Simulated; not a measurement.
MnS

```yaml
crystal:
  lattice:
    - [0.00000, -2.80000, -2.80000]
    - [0.00000, 2.80000, -2.80000]
    - [5.60000, 0.00000, 0.00000]
  atoms:
    - { symbol: Mn, position: [0.50000, 0.50000, 0.52009] }
    - { symbol: Mn, position: [0.00000, 0.00000, 0.02009] }
    - { symbol: S, position: [0.50000, 0.00000, 0.75000] }
    - { symbol: S, position: [0.00000, 0.50000, 0.25000] }
```

Space group Imm2; changed on purpose from its base cell (all Mn atoms moved +0.113 Å, as atom 1 along Cartesian [1 0 0]); not relaxed (largest force 0.6 eV/Å); computed pressure about 2 GPa in this cell; spin-polarised.

Level of theory: DFT r2SCAN, scalar-relativistic, plane waves, PAW.

> What can the converged valence pseudo-density, electron localisation function and spin density tell about the bonding?

Mn–S (2.49 Å): the density is about 0.4 e/Å³ at the midpoint; the ELF peaks at about 0.90 in the valence shell of S, 0.8 Å from its nucleus, and is about 0.50 at the midpoint.
The largest spin moments sit on Mn: +4.3 μB (×2) in one cell of 4 atoms, with smaller moments on other sites: S (up to +0.11 μB): parallel main moments, as they must be, since the calculation's own cell holds one magnetic site. The cell of the calculation (2 atoms) carries 5.0 μB of net spin moment.

> Does the calculation make it a metal, or give it a gap?

It is gapped, with a Kohn–Sham gap of 0.50 eV on the k-point mesh, an upper bound to the gap of this method.

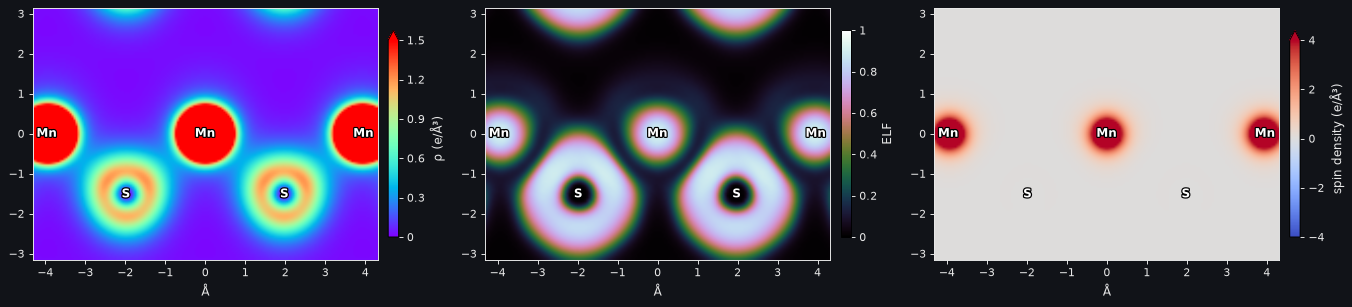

Computed valence pseudo-density, electron localisation function and spin density on the (010) plane of the conventional cell, in this order. 

The density is the valence pseudo-density of a PAW calculation; it isn't the true density close to the nuclei.

Time and hardware: the r2SCAN single point behind this (2 atoms in its input) took 1.9 min of wall time on one thread of Arm Neoverse V1, with a peak memory of 0.71 GiB. Command: `dft run input.yaml --threads 1 --pin off --max-ram 2560MiB --backend cpu --events-out ev --progress --plain --runs-dir out`. The host was shared with other jobs. The program was a development build.
